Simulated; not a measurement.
**Geometry relaxation of HfS**

HfS (P-6m2, 2 atoms in the cell), computed with DFT PBE, scalar-relativistic, plane waves, PAW, PAW set soft_1, no spin polarisation.

The structure derives from a Materials Project entry. Figures and captions count atoms from 1; the log counts them from 0 in places.

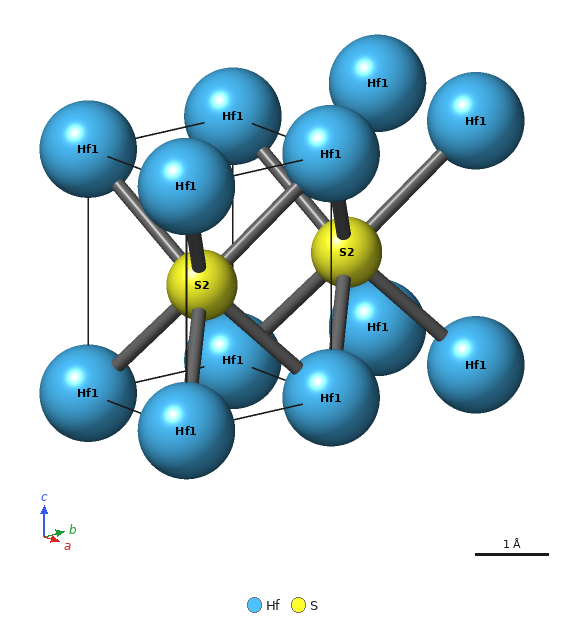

Fig. 1: The structure as given in the input (ball-and-stick view of the cell of the calculation, repeated 1 × 2 × 1, seen slightly off an axis; atoms are numbered from 1 in the order of the input). An atom can appear more than once, as a periodic image. Near neighbours in the periodic cell (some may lie outside the picture): Hf has 6 S at 2.60 Å; S has 6 Hf at 2.60 Å.

Input file:
```yaml
crystal:
  lattice:
    - [3.3851959966, 0.0, 0.0]
    - [-1.6925979983, 2.9316657298, 0.0]
    - [0.0, 0.0, 3.42923596]
  atoms:
    - { symbol: Hf, position: [0.0, 0.0, 0.0] }
    - { symbol: S, position: [0.66666667, 0.33333333, 0.5] }
basis:
  ecutwfc: 420
kpoints:
  mp_grid: { grid: [15, 15, 12] }
hamiltonian:
  xc: pbe
  pseudopotentials: { kind: paw, paw: { folder: soft_1 } }
scf:
  occupations: { method: gaussian, width: 0.1 }
output:
  forces: true
  stress: true
  eigenvalues: true
relax:
  adjacent_minimum: "off"
  f_tol: 0.005
  max_steps: 80
  cell: { stress_tol: 0.05 }
```

Run on 2 threads of Intel Xeon (Granite Rapids), 32 GiB of memory available, shared host.

Launched with:
```bash
dft run input.yaml --threads 2 --pin off --max-ram 6144MiB --backend cpu --events-out ev --progress --plain --runs-dir out
```

What the program printed:
```
Engine: dft, x86_64-unknown-linux-gnu
Pseudopotentials: kind: paw
Pseudopotential: Hf, paw, valence charge 26, recommended cutoff 420 eV (normal), [file]
Pseudopotential: S, paw, valence charge 6, recommended cutoff 420 eV (normal), [file]
Functional definition: PBE
  parameter kappa = 0.804
  parameter beta = 0.06672455060314922
  exchange = pbe_x(kappa = kappa, mu = beta*pi^2/3)
  correlation = pbe_c(beta = beta)
Crystal: 2 atoms, lattice volume = 34.033 Å³
Basis set: ecut = 420 eV, 671 PW (Γ), exchange–correlation on 48×48×48 points (8 copies of the dense FFT grid, shifted against one another)
Bands: 20, of which v1, the nominal top of the filled ones, is band 16 counted from 1 (15 counted from 0)
Symmetry: 12 space group operations
Space group: P-6m2 (ITA 187), of the structure as read, at distance tolerance 3.2e-5 Å
k-points: 189 of 2700 (time reversal used)
Non-local potential: Hf, projectors of the file, l = 0: 3, l = 1: 2, l = 2: 2, l = 3: 3
Non-local potential: S, projectors of the file, l = 0: 2, l = 1: 2, l = 2: 1
PAW form: soft (Blöchl's): semilocal exchange-correlation on the pseudo side does not see the compensation charge
PAW one-centre angular grid: Hf, 590 points (default); XC on 64 Gauss nodes
PAW one-centre angular grid: S, 110 points (default); XC on 64 Gauss nodes
Initial density: superposition of atomic densities (chi_scale 0.1, normalization cell, long waves kept (reshape's long-wave potential 0.00 eV rms))
Initial wavefunctions: pseudopotential atomic-orbital guess
Functional: x = pbe(κ = 0.804, μ = 0.2195149727645171), c = pbe(β = 0.06672455060314922)
SCF iter   1: F=—  HF=-16627.558124 eV  |F-HF|=—  |Δ(HF+E_count)|=         —  Δρ=4.77e-2  dr2=1.08e0  ethr=3.10e-3  ⟨swp⟩=5.9  Hψ=17655  notcnv=0
preconditioner: auto → none  [metal: Δε(μ)=0.066 eV  Ē_g=17.705 eV  σ=0.100 eV  W_gap=0.35  n_scr=8 (ndim 8)  ℏωp=34.9 eV  f_vac=0.000  D(μ)=0.13/eV (n_scr^D=0)  sad-step TF]
SCF iter   2: F=—  HF=-16627.345168 eV  |F-HF|=—  |Δ(HF+E_count)|=   2.13e-1  Δρ=2.56e-2  dr2=3.05e-1  ethr=3.10e-3  ⟨swp⟩=2.0  Hψ=6035  notcnv=0
SCF iter   3: F=—  HF=-16627.274679 eV  |F-HF|=—  |Δ(HF+E_count)|=   7.05e-2  Δρ=6.80e-3  dr2=1.20e-2  ethr=9.53e-4  ⟨swp⟩=2.3  Hψ=6917  notcnv=0
SCF iter   4: F=—  HF=-16627.252800 eV  |F-HF|=—  |Δ(HF+E_count)|=   2.19e-2  Δρ=2.58e-3  dr2=1.52e-3  ethr=3.75e-5  ⟨swp⟩=2.1  Hψ=9090  notcnv=0
SCF iter   5: F=—  HF=-16627.253445 eV  |F-HF|=—  |Δ(HF+E_count)|=   6.44e-4  Δρ=5.98e-4  dr2=1.58e-4  ethr=4.74e-6  ⟨swp⟩=2.0  Hψ=6033  notcnv=0
SCF iter   6: F=—  HF=-16627.253356 eV  |F-HF|=—  |Δ(HF+E_count)|=   8.90e-5  Δρ=8.89e-5  dr2=1.62e-6  ethr=4.95e-7  ⟨swp⟩=2.0  Hψ=6807  notcnv=0
SCF iter   7: F=—  HF=-16627.253373 eV  |F-HF|=—  |Δ(HF+E_count)|=   1.67e-5  Δρ=2.68e-5  dr2=1.29e-7  ethr=5.06e-9  ⟨swp⟩=2.1  Hψ=6802  notcnv=0
SCF iter   8: F=-16627.253373 eV  HF=-16627.253373 eV  |F-HF|=1.89e-10  |Δ(HF+E_count)|=   8.67e-9  Δρ=1.89e-6  dr2=7.50e-10  ethr=3.13e-10  ⟨swp⟩=5.6  Hψ=15887  notcnv=0
SCF 1 converged in 8 iterations: F = -16627.253373 eV  dr2 = 7.50e-10
  greatest PAW one-centre occupation: 0.998 electrons in one spin orbital (limit 2), on the Hf atom at site 0 (counted from 0), in its partial waves of l = 0
relax step   1: F+E_penalty+E_count = -16627.25337267 eV  Δ(F+E_penalty+E_count) = +0.000e0 eV  max|allowed force component| = 4.857e-17 eV/Å  Δτ_max = 0.0000 Å  P = +2.240 GPa  Ω = 34.033 Å³  (8 SCF iters, dr2 threshold 1.00e-7 eV, accepted)
Crystal: 2 atoms, lattice volume = 34.859 Å³
Initial density: handed on by an earlier stage of this run
Initial wavefunctions: those handed on with the density
iter 1 solved again at ethr=3.48e-6 eV; its pass at ethr=3.10e-3 eV (dr2=1.11e-3 eV) is discarded
SCF iter   1: F=—  HF=-16627.255286 eV  |F-HF|=—  |Δ(HF+E_count)|=         —  Δρ=1.31e-3  dr2=1.05e-3  ethr=3.48e-6  ⟨swp⟩=1.9  Hψ=21986  notcnv=0
preconditioner: auto → none  [metal: Δε(μ)=0.045 eV  Ē_g=17.251 eV  σ=0.100 eV  W_gap=0.24  n_scr=8 (ndim 8)  ℏωp=34.4 eV  f_vac=0.000  D(μ)=0.18/eV (n_scr^D=0)]
SCF iter   2: F=—  HF=-16627.254970 eV  |F-HF|=—  |Δ(HF+E_count)|=   3.16e-4  Δρ=6.15e-4  dr2=1.37e-4  ethr=3.28e-6  ⟨swp⟩=2.0  Hψ=6006  notcnv=0
SCF iter   3: F=—  HF=-16627.254953 eV  |F-HF|=—  |Δ(HF+E_count)|=   1.73e-5  Δρ=2.04e-4  dr2=1.76e-5  ethr=4.27e-7  ⟨swp⟩=2.0  Hψ=6043  notcnv=0
SCF iter   4: F=—  HF=-16627.254949 eV  |F-HF|=—  |Δ(HF+E_count)|=   3.38e-6  Δρ=9.32e-5  dr2=3.03e-6  ethr=5.50e-8  ⟨swp⟩=2.0  Hψ=5864  notcnv=0
SCF iter   5: F=—  HF=-16627.254949 eV  |F-HF|=—  |Δ(HF+E_count)|=   6.36e-7  Δρ=2.78e-5  dr2=2.24e-7  ethr=9.47e-9  ⟨swp⟩=2.0  Hψ=6809  notcnv=0
SCF iter   6: F=-16627.254949 eV  HF=-16627.254949 eV  |F-HF|=1.86e-8  |Δ(HF+E_count)|=   9.93e-8  Δρ=4.57e-6  dr2=5.74e-9  ethr=6.25e-10  ⟨swp⟩=5.2  Hψ=14716  notcnv=0
the search or the solves at the SCF's close seem to have found levels that the self-consistency loop had missed (the run counts 1). By its estimate they hold under 1e-12 electrons; where the run keeps them, the occupations were computed again with them
SCF 2 converged in 6 iterations: F = -16627.254949 eV  dr2 = 5.74e-9
relax step   2: F+E_penalty+E_count = -16627.25494865 eV  Δ(F+E_penalty+E_count) = -1.576e-3 eV  max|allowed force component| = 3.354e-17 eV/Å  Δτ_max = 0.0000 Å  P = -1.400 GPa  Ω = 34.859 Å³  energy of the carried Pulay correction = -2.690e-4 eV  (6 SCF iters, dr2 threshold 2.00e-7 eV, accepted)
Crystal: 2 atoms, lattice volume = 34.521 Å³
iter 1 solved again at ethr=1.03e-6 eV; its pass at ethr=3.10e-3 eV (dr2=3.29e-4 eV) is discarded
SCF iter   1: F=—  HF=-16627.256724 eV  |F-HF|=—  |Δ(HF+E_count)|=         —  Δρ=6.68e-4  dr2=2.74e-4  ethr=1.03e-6  ⟨swp⟩=2.5  Hψ=21923  notcnv=0
preconditioner: auto → none  [metal: Δε(μ)=0.050 eV  Ē_g=17.273 eV  σ=0.100 eV  W_gap=0.27  n_scr=8 (ndim 8)  ℏωp=34.6 eV  f_vac=0.000  D(μ)=0.19/eV (n_scr^D=0)]
SCF iter   2: F=—  HF=-16627.256633 eV  |F-HF|=—  |Δ(HF+E_count)|=   9.01e-5  Δρ=2.96e-4  dr2=2.62e-5  ethr=8.57e-7  ⟨swp⟩=2.0  Hψ=6054  notcnv=0
SCF iter   3: F=—  HF=-16627.256651 eV  |F-HF|=—  |Δ(HF+E_count)|=   1.75e-5  Δρ=1.14e-4  dr2=4.30e-6  ethr=8.20e-8  ⟨swp⟩=2.0  Hψ=6087  notcnv=0
SCF iter   4: F=—  HF=-16627.256650 eV  |F-HF|=—  |Δ(HF+E_count)|=   7.54e-7  Δρ=4.28e-5  dr2=2.69e-7  ethr=1.34e-8  ⟨swp⟩=2.0  Hψ=5869  notcnv=0
SCF iter   5: F=-16627.256650 eV  HF=-16627.256650 eV  |F-HF|=6.15e-9  |Δ(HF+E_count)|=   8.17e-8  Δρ=1.28e-5  dr2=2.71e-8  ethr=6.25e-10  ⟨swp⟩=5.9  Hψ=18166  notcnv=0
SCF 3 converged in 5 iterations: F = -16627.256650 eV  dr2 = 2.71e-8
relax step   3: F+E_penalty+E_count = -16627.25665028 eV  Δ(F+E_penalty+E_count) = -1.702e-3 eV  max|allowed force component| = 7.401e-17 eV/Å  Δτ_max = 0.0000 Å  P = -0.043 GPa  Ω = 34.521 Å³  energy of the carried Pulay correction = -1.612e-4 eV  (5 SCF iters, dr2 threshold 2.00e-7 eV, accepted)
Crystal: 2 atoms, lattice volume = 34.518 Å³
iter 1 solved again at ethr=4.59e-8 eV; its pass at ethr=3.10e-3 eV (dr2=1.47e-5 eV) is discarded
SCF iter   1: F=—  HF=-16627.256682 eV  |F-HF|=—  |Δ(HF+E_count)|=         —  Δρ=1.72e-4  dr2=1.45e-5  ethr=4.59e-8  ⟨swp⟩=2.9  Hψ=22218  notcnv=0
preconditioner: auto → none  [metal: Δε(μ)=0.042 eV  Ē_g=17.275 eV  σ=0.100 eV  W_gap=0.23  n_scr=8 (ndim 8)  ℏωp=34.6 eV  f_vac=0.000  D(μ)=0.19/eV (n_scr^D=0)]
SCF iter   2: F=—  HF=-16627.256701 eV  |F-HF|=—  |Δ(HF+E_count)|=   1.85e-5  Δρ=6.14e-5  dr2=7.48e-7  ethr=4.52e-8  ⟨swp⟩=2.1  Hψ=5262  notcnv=0
SCF iter   3: F=-16627.256701 eV  HF=-16627.256701 eV  |F-HF|=8.87e-8  |Δ(HF+E_count)|=   1.83e-7  Δρ=1.89e-5  dr2=6.35e-8  ethr=5.02e-10  ⟨swp⟩=6.4  Hψ=19872  notcnv=0
SCF 4 converged in 3 iterations: F = -16627.256701 eV  dr2 = 6.35e-8
relax step   4: F+E_penalty+E_count = -16627.25670056 eV  Δ(F+E_penalty+E_count) = -5.028e-5 eV  max|allowed force component| = 5.898e-17 eV/Å  Δτ_max = 0.0000 Å  P = -0.003 GPa  Ω = 34.518 Å³  energy of the carried Pulay correction = -1.597e-4 eV  (3 SCF iters, dr2 threshold 1.61e-7 eV, accepted)
Initial wavefunctions: pseudopotential atomic-orbital guess (no wavefunctions were taken with the density)
iter 1 solved again at ethr=3.84e-8 eV; its pass at ethr=3.10e-3 eV (dr2=1.23e-5 eV) is discarded
SCF iter   1: F=—  HF=-16627.256806 eV  |F-HF|=—  |Δ(HF+E_count)|=         —  Δρ=1.64e-4  dr2=2.55e-7  ethr=3.84e-8  ⟨swp⟩=4.1  Hψ=30436  notcnv=0
preconditioner: auto → none  [metal: Δε(μ)=0.041 eV  Ē_g=17.275 eV  σ=0.100 eV  W_gap=0.22  n_scr=8 (ndim 8)  ℏωp=34.6 eV  f_vac=0.000  D(μ)=0.19/eV (n_scr^D=0)]
SCF iter   2: F=—  HF=-16627.256855 eV  |F-HF|=—  |Δ(HF+E_count)|=   4.93e-5  Δρ=8.21e-5  dr2=6.02e-8  ethr=7.98e-10  ⟨swp⟩=2.0  Hψ=6092  notcnv=0
SCF iter   3: F=—  HF=-16627.256864 eV  |F-HF|=—  |Δ(HF+E_count)|=   8.34e-6  Δρ=1.84e-5  dr2=4.99e-9  ethr=1.88e-10  ⟨swp⟩=2.9  Hψ=6598  notcnv=0
SCF iter   4: F=—  HF=-16627.256864 eV  |F-HF|=—  |Δ(HF+E_count)|=   4.28e-7  Δρ=2.00e-6  dr2=7.80e-11  ethr=1.56e-11  ⟨swp⟩=2.0  Hψ=6766  notcnv=0
SCF iter   5: F=—  HF=-16627.256864 eV  |F-HF|=—  |Δ(HF+E_count)|=   4.79e-9  Δρ=3.36e-7  dr2=5.10e-11  ethr=1.00e-12  ⟨swp⟩=7.1  Hψ=20862  notcnv=0
SCF iter   6: F=-16627.256864 eV  HF=-16627.256864 eV  |F-HF|=3.64e-12  |Δ(HF+E_count)|=  1.09e-11  Δρ=9.47e-8  dr2=4.73e-13  ethr=1.00e-12  ⟨swp⟩=5.2  Hψ=20022  notcnv=0
SCF 5 converged in 6 iterations: F = -16627.256864 eV  dr2 = 4.73e-13
relax step   5: F+E_penalty+E_count = -16627.25686421 eV  Δ(F+E_penalty+E_count) = -1.636e-4 eV  max|allowed force component| = 6.014e-17 eV/Å  Δτ_max = 0.0000 Å  P = -0.003 GPa  Ω = 34.518 Å³  stress off target by 6.49e-3 GPa  SCF on the basis re-selected at this cell (its energy is not comparable with the rows above)  (6 SCF iters)
```

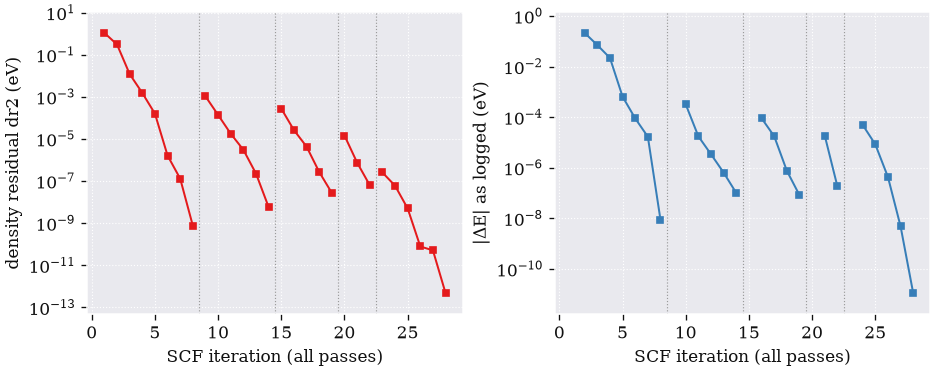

Fig. 2: Convergence of the self-consistent field: density residual dr2 and size of the energy change against the SCF iteration. The dotted lines part the SCF passes of the relaxation: geometry steps, rejected trials and re-solves on a re-selected basis. The 5 passes take 3 to 8 iterations each, 28 in all.

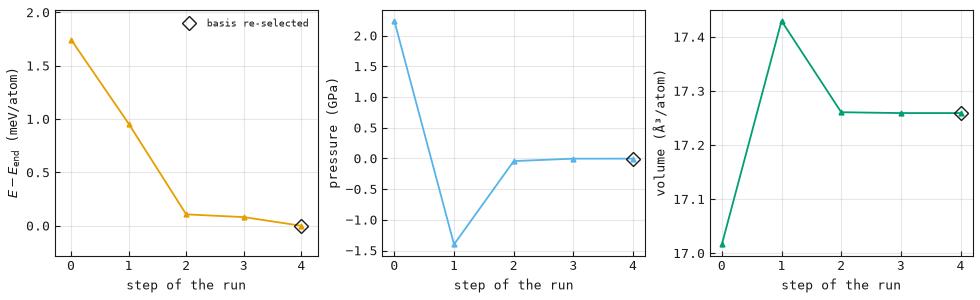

Fig. 3: Progress of the relaxation, step by step (the first geometry is step 0 here and step 1 in the log).

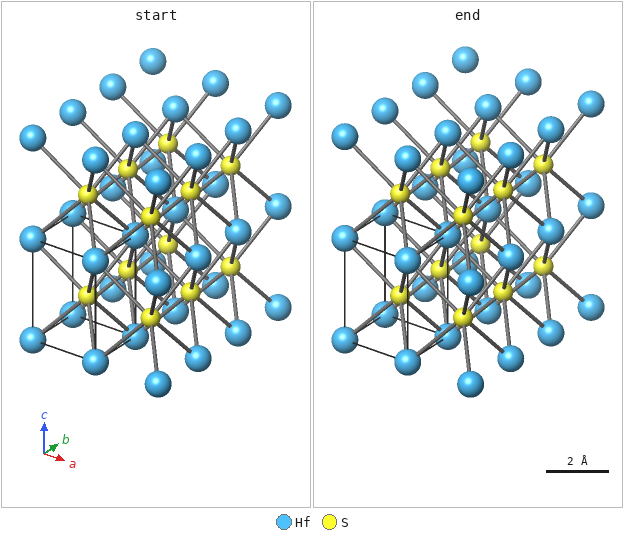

Fig. 4: Before (left) and after (right) the relaxation, at one scale (ball-and-stick view of the cell of the calculation, repeated 2 × 3 × 2, seen slightly off an axis). No atom moves by more than 0.005 Å relative to the cell. The drawn cell changes as follows: a = b 3.385 → 3.398 Å (+0.4 %), c 3.429 → 3.452 Å (+0.7 %); the volume changes by +1.4 %. Among the contacts that change: Hf1–S2 2.600 → 2.613 Å. The space group stays P-6m2 (No. 187). Over 3 geometry steps the energy falls by 1.7 meV per atom. All forces vanish by symmetry, so only the cell relaxes. The pressure goes from 2.24 to 0.00 GPa. A last SCF at the same geometry on a re-selected plane-wave basis shifts the energy by −0.1 meV per atom. (Atoms are counted from 1 in the order of the input.)

```
basis re-selected at this cell: Δ(F+E_penalty+E_count) = -1.636e-4 eV, ΔP = +0.000 GPa vs the last step (what re-selecting the basis moved, of the pressure what is left beyond the Pulay correction that the steps carried, after the strain that the cell walked since its last selection, with what the two solves' SCF thresholds leave and, on support functions, any second-order correction that the steps lacked; it is no measure of the basis error at this ecutwfc). This SCF's stress stands 6.49e-3 GPa from its target on what of the cell is left free (relax.cell.stress_tol is 5.00e-2 GPa) and its largest allowed force component is 6.01e-17 eV/Å (relax.f_tol is 5.00e-3 eV/Å): within both
SCF converged after 6 iterations
Free energy (F): -16627.256864 eV
Harris-Foulkes:  -16627.256864 eV  (|F-HF|=3.64e-12)
Internal energy: -16627.255912 eV  (E = F + TS)
E sigma→0 (E₀):  -16627.256388 eV
Entropy (-TS):   -0.000952 eV (-0.476 meV/atom)
Fermi energy:    17.268550 eV
--- Per-component energies (eV) ---
  E_band       = -5.560848
  E_kinetic    = 516.961418
  E_local      = -6959.420680  (includes V_loc(G=0)·N_el)
  E_nonlocal   = 93.017549
  E_hartree    = 3375.264282
  E_xc         = -356.960498
  E_vxc        = -339.852466  (∫ρ·V_xc dr)
  E_paw        = -8305.076895  (= ΣΔE_a)
  E_vpaw       = -66.795317  (= ΣTr[D̂ρ^β])
  E_aug_tail   = 0.000082  (compensation charges beyond the density's cutoff)
  E_ewald      = -4991.041171
  E_smearing   = -0.000952  (= −TS)
  E_closure    = 0.000000  (closes the sum)
  Σ components = -16627.256864   (vs F -16627.256864, Δ=0.00e0)
--- Forces (eV/Å), atoms counted from 1 ---
  atom   1  Hf     0.00000000    -0.00000000     0.00000000
  atom   2  S      0.00000000     0.00000000     0.00000000
  max |Σ_I F_I| component: 6.48e-17 eV/Å
--- Stress (GPa, compression-positive) ---
       -0.001169       0.000000      -0.000000
       -0.000000      -0.001169      -0.000000
       -0.000000      -0.000000      -0.006486
  P = ⅓ Tr σ = -0.0029 GPa (-0.029 kbar)
--- Band table (eV; the first three rows and the last of 189) ---
  k-point 0: bands = ["-45.4633", "-14.1920", "-13.9379", "-13.9379", "0.9528", "4.5876", "4.5894", "4.5894", "4.5916", "4.5916", "4.6310", "4.6705", "13.2293", "13.2293", "13.3781", "14.1399", "18.7057", "19.7529", "19.7529", "20.1103"]
  k-point 1: bands = ["-45.4628", "-14.2101", "-13.9365", "-13.9365", "1.0350", "4.5861", "4.5888", "4.5888", "4.5926", "4.5926", "4.6308", "4.6705", "12.5533", "13.2629", "13.2629", "14.8818", "18.9187", "18.9984", "18.9984", "20.7793"]
  k-point 2: bands = ["-45.4615", "-14.2593", "-13.9326", "-13.9326", "1.2691", "4.5825", "4.5863", "4.5863", "4.5960", "4.5960", "4.6299", "4.6705", "11.4119", "13.3542", "13.3542", "15.8580", "18.2119", "18.2119", "19.4634", "21.0950"]
  k-point 188: bands = ["-45.4379", "-14.3477", "-14.1681", "-14.1359", "2.7249", "4.5929", "4.5959", "4.5990", "4.5993", "4.6294", "4.6560", "4.6860", "10.0234", "10.6898", "12.0879", "16.8839", "19.6404", "21.0052", "21.3178", "22.7516"]
--- Relaxed structure (4 steps of the walk, 4 accepted, 1 SCFs on fresh bases) ---
  F+E_penalty+E_count = -16627.25686421 eV   max|allowed force component| = 6.014e-17 eV/Å   (the final SCF, on the basis selected at the relaxed cell)
  cell:  # Å, volume = 34.5184 Å³
    - [3.398016759013527, 0.0, -7.3767294465272e-34]
    - [-1.6990083795067634, 2.942768835790979, 5.653776029116508e-19]
    - [-7.472697566351609e-34, 6.61335017550116e-19, 3.4519890625448557]
  atoms:
    - { symbol: Hf, position: [1.8503717008154222e-17, -1.850371700815423e-17, -9.683569634849298e-34] }
    - { symbol: S, position: [0.6666666666666666, 0.3333333333333333, 0.5] }
```

Trajectory as extended XYZ (Å, eV, eV/Å), 5 frames, from step=1 to step=5:
```
2
Lattice="3.3852 0.0000 0.0000 -1.6926 2.9317 0.0000 0.0000 0.0000 3.4292" Properties=species:S:1:pos:R:3:forces:R:3 step=1 energy=-16627.25337 pressure_GPa=2.24
Hf    0.0000    0.0000    0.0000    0.0000   0.0000   0.0000
S     1.6926    0.9772    1.7146    0.0000   0.0000   0.0000
2
Lattice="3.4141 0.0000 0.0000 -1.7070 2.9567 0.0000 0.0000 0.0000 3.4533" Properties=species:S:1:pos:R:3:forces:R:3 step=2 energy=-16627.25495 pressure_GPa=-1.40
Hf    0.0000    0.0000    0.0000    0.0000   0.0000   0.0000
S     1.7070    0.9856    1.7267    0.0000   0.0000   0.0000
2
Lattice="3.3957 0.0000 0.0000 -1.6979 2.9408 0.0000 0.0000 0.0000 3.4569" Properties=species:S:1:pos:R:3:forces:R:3 step=3 energy=-16627.25665 pressure_GPa=-0.04
Hf    0.0000    0.0000    0.0000    0.0000   0.0000   0.0000
S     1.6979    0.9803    1.7285    0.0000   0.0000   0.0000
2
Lattice="3.3980 0.0000 0.0000 -1.6990 2.9428 0.0000 0.0000 0.0000 3.4520" Properties=species:S:1:pos:R:3:forces:R:3 step=4 energy=-16627.25670 pressure_GPa=-0.00
Hf    0.0000    0.0000    0.0000    0.0000   0.0000   0.0000
S     1.6990    0.9809    1.7260    0.0000   0.0000   0.0000
2
Lattice="3.3980 0.0000 0.0000 -1.6990 2.9428 0.0000 0.0000 0.0000 3.4520" Properties=species:S:1:pos:R:3:forces:R:3 step=5 energy=-16627.25686 pressure_GPa=-0.00
Hf    0.0000    0.0000    0.0000    0.0000   0.0000   0.0000
S     1.6990    0.9809    1.7260    0.0000   0.0000   0.0000
```

Summary:

- outcome: converged
- space group (tolerance 0.01 Å): P-6m2 (187)
- electrons treated: 32
- free energy: −16627.2569 eV
- Fermi energy: 17.269 eV
- gap on the k-point mesh: none (metallic)
- pressure: 0.00 GPa
- final volume: 34.52 Å³
- largest force (length of the vector) at the end: under 0.001 eV/Å
- final cell: a = 3.398 Å, b = 3.398 Å, c = 3.452 Å, α = 90.00°, β = 90.00°, γ = 120.00°
- wall time: 16 s (CPU time 31 s)
- peak memory: 0.47 GiB

Remarks:

Spin–orbit coupling is left out, which matters for Hf.
